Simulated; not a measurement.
## What a change does: single-point calculation on HfO$_{2}$

System: HfO$_{2}$ (Imm2, 3 atoms in the cell).
Method of the first run: DFT r2SCAN, scalar-relativistic, plane waves, PAW, no spin polarisation.

The structure derives from an entry of the Crystallography Open Database. Text and figures count atoms from 1; the logs count them from 0 in places.

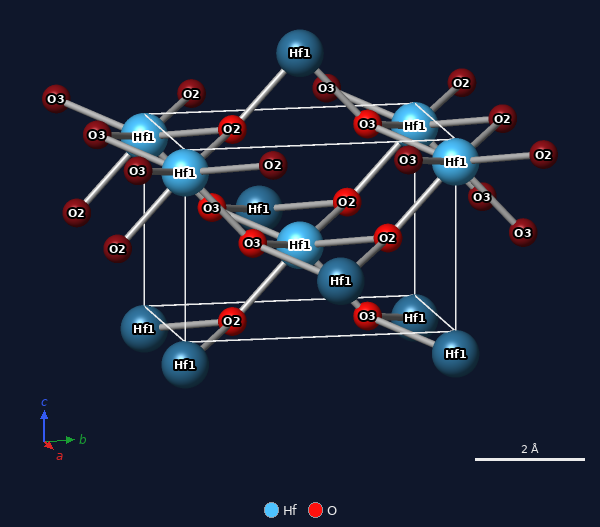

**Figure 1.** The structure (ball-and-stick view of the cell 2 times as large as that of the calculation, set on its symmetry axes, seen slightly off an axis; neighbours outside the cell are drawn fainter; atoms are numbered from 1 in the order of the input). An atom can appear more than once, as a periodic image.

## The input, the first run
```yaml
crystal:
  lattice:
    - [0.0, 2.5575, 2.5575]
    - [2.5575, 0.0, 2.5575]
    - [2.5575, 2.5575, 0.0]
  atoms:
    - { symbol: Hf, position: [0.0, 0.0, -0.1173020528] }
    - { symbol: O, position: [0.25, 0.25, 0.25] }
    - { symbol: O, position: [0.75, 0.75, 0.75] }
basis:
  ecutwfc: 500
kpoints:
  mp_grid: { grid: [8, 8, 8] }
hamiltonian:
  xc: r2scan
scf:
  occupations: { method: gaussian, width: 0.05 }
output:
  forces: true
  stress: true
  eigenvalues: true
```

Launched with:
```bash
dft run input.yaml --threads 1 --pin off --max-ram 2560MiB --backend cpu --events-out ev --progress --plain --runs-dir out
```

Hardware: 1 thread of Arm Neoverse V1, 24 GiB of memory available, shared host.

## Output, shortened to warnings, some set-up lines, iterations and results (the first run)
```
Basis set: ecut = 500 eV, 869 PW (Γ), exchange–correlation on 108×108×108 points (64 copies of the dense FFT grid, shifted against one another)
Symmetry: 4 space group operations
k-points: 95 of 512 (time reversal used)
Initial density: superposition of atomic densities (neutral atoms: chi_scale 0, normalization atom), corrected by the library's trained network
[...]
SCF iter   1: F=—  HF=-16875.409930 eV  |F-HF|=—  |Δ(HF+E_count)|=         —  Δρ=1.09e-2  dr2=3.36e-2  dr2_τ=2.35e-1  ethr=1.77e-3  ⟨swp⟩=5.0  Hψ=8170  notcnv=0
SCF iter   2: F=—  HF=-16875.466368 eV  |F-HF|=—  |Δ(HF+E_count)|=   5.64e-2  Δρ=5.57e-3  dr2=2.95e-3  dr2_τ=2.00e-3  ethr=8.85e-5  ⟨swp⟩=2.0  Hψ=5131  notcnv=0
SCF iter   3: F=—  HF=-16875.465746 eV  |F-HF|=—  |Δ(HF+E_count)|=   6.22e-4  Δρ=2.48e-3  dr2=8.06e-4  dr2_τ=1.32e-4  ethr=7.77e-6  ⟨swp⟩=2.0  Hψ=3582  notcnv=0
SCF iter   4: F=—  HF=-16875.465702 eV  |F-HF|=—  |Δ(HF+E_count)|=   4.43e-5  Δρ=9.15e-4  dr2=1.68e-4  dr2_τ=2.95e-5  ethr=2.12e-6  ⟨swp⟩=2.5  Hψ=3774  notcnv=0
SCF iter   5: F=—  HF=-16875.465652 eV  |F-HF|=—  |Δ(HF+E_count)|=   5.05e-5  Δρ=1.91e-4  dr2=1.05e-5  dr2_τ=9.13e-7  ethr=4.42e-7  ⟨swp⟩=2.0  Hψ=3443  notcnv=0
SCF iter   6: F=—  HF=-16875.465654 eV  |F-HF|=—  |Δ(HF+E_count)|=   2.60e-6  Δρ=6.02e-5  dr2=9.57e-7  dr2_τ=1.67e-7  ethr=2.75e-8  ⟨swp⟩=2.0  Hψ=3708  notcnv=0
SCF iter   7: F=—  HF=-16875.465654 eV  |F-HF|=—  |Δ(HF+E_count)|=   2.91e-8  Δρ=2.13e-5  dr2=1.15e-7  dr2_τ=8.55e-9  ethr=2.52e-9  ⟨swp⟩=2.1  Hψ=2813  notcnv=0
SCF iter   8: F=-16875.465654 eV  HF=-16875.465654 eV  |F-HF|=2.44e-9  |Δ(HF+E_count)|=   1.10e-9  Δρ=3.24e-6  dr2=2.97e-9  dr2_τ=9.16e-10  ethr=2.63e-10  ⟨swp⟩=4.0  Hψ=7975  …
SCF 1 converged in 8 iterations: F = -16875.465654 eV  dr2 = 2.97e-9
SCF converged after 8 iterations
Free energy (F): -16875.465654 eV
Harris-Foulkes:  -16875.465654 eV  (|F-HF|=2.44e-9)
Internal energy: -16875.465654 eV  (E = F + TS)
E sigma→0 (E₀):  -16875.465654 eV
Fermi energy:    17.086904 eV
--- Per-component energies (eV) ---
  E_band       = 7.106660
  E_kinetic    = 779.434096
  E_local      = -5927.434059  (includes V_loc(G=0)·N_el)
  E_nonlocal   = -1151.419034
  E_hartree    = 2719.053602
  E_xc         = -431.893661
  E_vxc        = -506.728118  (∫ρ·V_xc dr)
  E_paw        = -7272.873416  (= ΣΔE_a)
  E_vpaw       = 1347.332865  (= ΣTr[D̂ρ^β])
  E_aug_tail   = 0.002083  (compensation charges beyond the density's cutoff)
  E_vtau       = 27.813732  (kinetic-family band-sum trace: ∫τ·v_τ [+ j·A + Jᵃ·Aᵃ] dr)
  E_ewald      = -5590.592906
  E_core_change = 0.257640  (= ΣΔE_core)
  E_smearing   = -0.000000  (= −TS)
  E_closure    = -0.000000  (closes the sum)
  Σ components = -16875.465654   (vs F -16875.465654, Δ=0.00e0)
--- Forces (eV/Å), atoms counted from 1 ---
  atom   1  Hf     3.28889842     3.28889842     0.00000000
  atom   2  O     -1.64449817    -1.64449817     2.09663945
  atom   3  O     -1.64449817    -1.64449817    -2.09663945
  max |Σ_I F_I| component: 9.79e-5 eV/Å
--- Stress (GPa, compression-positive) ---
       10.424204      13.905042      -0.000000
       13.905042      10.424204       0.000000
        0.000000       0.000000      15.487924
  P = ⅓ Tr σ = 12.1121 GPa (121.121 kbar)
```

For the second run the input was changed thus:
```diff
-    - { symbol: Hf, position: [0.0, 0.0, -0.1173020528] }
+    - { symbol: Hf, position: [0.0586510264, -0.0586510264, -0.0586510264] }
```

How does the second run compare with the first run?

With the same functional and potentials, the second run lies 146.5 meV per atom lower. The gap on the mesh goes from 3.80 to 4.13 eV. The pressure goes from 12.11 to 0.68 GPa. The largest force goes from 4.651 to 2.089 eV/Å. The number of SCF iterations is the same. The irreducible k-points go from 95 to 59. On the same kind of shared host the second run took about 0.57 times as long.

## Output, shortened to warnings, some set-up lines, iterations and results (the second run)
```
Basis set: ecut = 500 eV, 869 PW (Γ), exchange–correlation on 108×108×108 points (64 copies of the dense FFT grid, shifted against one another)
Symmetry: 8 space group operations
k-points: 59 of 512 (time reversal used)
Initial density: superposition of atomic densities (neutral atoms: chi_scale 0, normalization atom), corrected by the library's trained network
[...]
SCF iter   1: F=—  HF=-16875.848679 eV  |F-HF|=—  |Δ(HF+E_count)|=         —  Δρ=1.15e-2  dr2=3.93e-2  dr2_τ=2.22e-1  ethr=1.77e-3  ⟨swp⟩=4.7  Hψ=5021  notcnv=0
SCF iter   2: F=—  HF=-16875.905394 eV  |F-HF|=—  |Δ(HF+E_count)|=   5.67e-2  Δρ=6.03e-3  dr2=3.63e-3  dr2_τ=2.43e-3  ethr=1.03e-4  ⟨swp⟩=2.0  Hψ=3188  notcnv=0
SCF iter   3: F=—  HF=-16875.905206 eV  |F-HF|=—  |Δ(HF+E_count)|=   1.88e-4  Δρ=2.47e-3  dr2=9.32e-4  dr2_τ=1.37e-4  ethr=9.56e-6  ⟨swp⟩=2.0  Hψ=2239  notcnv=0
SCF iter   4: F=—  HF=-16875.905446 eV  |F-HF|=—  |Δ(HF+E_count)|=   2.41e-4  Δρ=1.46e-3  dr2=4.80e-4  dr2_τ=8.35e-5  ethr=2.45e-6  ⟨swp⟩=2.0  Hψ=2413  notcnv=0
SCF iter   5: F=—  HF=-16875.905276 eV  |F-HF|=—  |Δ(HF+E_count)|=   1.70e-4  Δρ=2.84e-4  dr2=2.45e-5  dr2_τ=1.61e-6  ethr=1.26e-6  ⟨swp⟩=2.0  Hψ=2138  notcnv=0
SCF iter   6: F=—  HF=-16875.905275 eV  |F-HF|=—  |Δ(HF+E_count)|=   6.02e-7  Δρ=8.49e-5  dr2=2.20e-6  dr2_τ=2.90e-7  ethr=6.44e-8  ⟨swp⟩=2.0  Hψ=2392  notcnv=0
SCF iter   7: F=—  HF=-16875.905275 eV  |F-HF|=—  |Δ(HF+E_count)|=   2.03e-7  Δρ=3.20e-5  dr2=2.85e-7  dr2_τ=1.62e-8  ethr=5.78e-9  ⟨swp⟩=2.0  Hψ=1625  notcnv=0
SCF iter   8: F=-16875.905275 eV  HF=-16875.905275 eV  |F-HF|=4.09e-9  |Δ(HF+E_count)|=   2.32e-8  Δρ=4.58e-6  dr2=6.50e-9  dr2_τ=6.96e-10  ethr=2.63e-10  ⟨swp⟩=4.1  Hψ=4954  …
SCF 1 converged in 8 iterations: F = -16875.905275 eV  dr2 = 6.50e-9
SCF converged after 8 iterations
Free energy (F): -16875.905275 eV
Harris-Foulkes:  -16875.905275 eV  (|F-HF|=4.09e-9)
Internal energy: -16875.905275 eV  (E = F + TS)
E sigma→0 (E₀):  -16875.905275 eV
Fermi energy:    17.304069 eV
--- Per-component energies (eV) ---
  E_band       = 4.934189
  E_kinetic    = 775.228744
  E_local      = -5867.195929  (includes V_loc(G=0)·N_el)
  E_nonlocal   = -1152.335285
  E_hartree    = 2688.403024
  E_xc         = -430.997504
  E_vxc        = -505.344067  (∫ρ·V_xc dr)
  E_paw        = -7271.450916  (= ΣΔE_a)
  E_vpaw       = 1350.102006  (= ΣTr[D̂ρ^β])
  E_aug_tail   = 0.002065  (compensation charges beyond the density's cutoff)
  E_vtau       = 27.671016  (kinetic-family band-sum trace: ∫τ·v_τ [+ j·A + Jᵃ·Aᵃ] dr)
  E_ewald      = -5617.817114
  E_core_change = 0.257640  (= ΣΔE_core)
  E_smearing   = -0.000000  (= −TS)
  E_closure    = 0.000000  (closes the sum)
  Σ components = -16875.905275   (vs F -16875.905275, Δ=0.00e0)
--- Forces (eV/Å), atoms counted from 1 ---
  atom   1  Hf     2.08929962    -0.00000000     0.00000000
  atom   2  O     -1.04475546     0.00000000    -0.00000000
  atom   3  O     -1.04475546     0.00000000     0.00000000
  max |Σ_I F_I| component: 2.11e-4 eV/Å
--- Stress (GPa, compression-positive) ---
        0.653280       0.000000       0.000000
        0.000000       0.698181       0.000000
        0.000000       0.000000       0.698181
  P = ⅓ Tr σ = 0.6832 GPa (6.832 kbar)
```

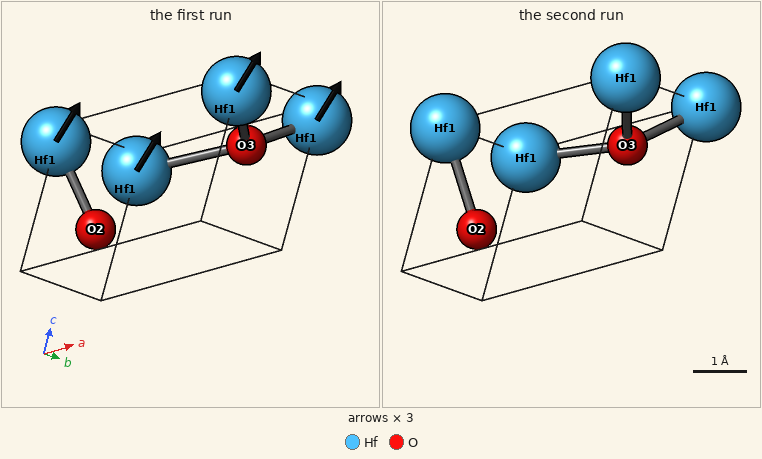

**Figure 2.** The two input geometries at one scale (ball-and-stick view of the cell of the calculation, seen at an oblique angle). The black arrows on the first give the shifts of the atoms relative to the cell, magnified 3 times. The atom that moves furthest is Hf1 (0.30 Å). O stays in place. The cell stays as it was. Among the contacts that change: Hf1–O2 2.255 → 2.056 Å.

## The two runs side by side

```tsv
quantity	the first run	the second run
outcome	converged	converged
free energy per atom (eV)	−5625.1552	−5625.3018
gap on the mesh (eV)	3.80	4.13
pressure (GPa)	12.11	0.68
largest force (eV/Å)	4.651	2.089
SCF iterations	8	8
irreducible k-points	95	59
plane waves at Γ	869	869
wall time (shared host)	18 s	10 s
```

For both runs: Spin–orbit coupling is left out, which matters for Hf. For the first run: The cell is under a pressure of 12.1 GPa at this level, so it is not at its volume of zero pressure.
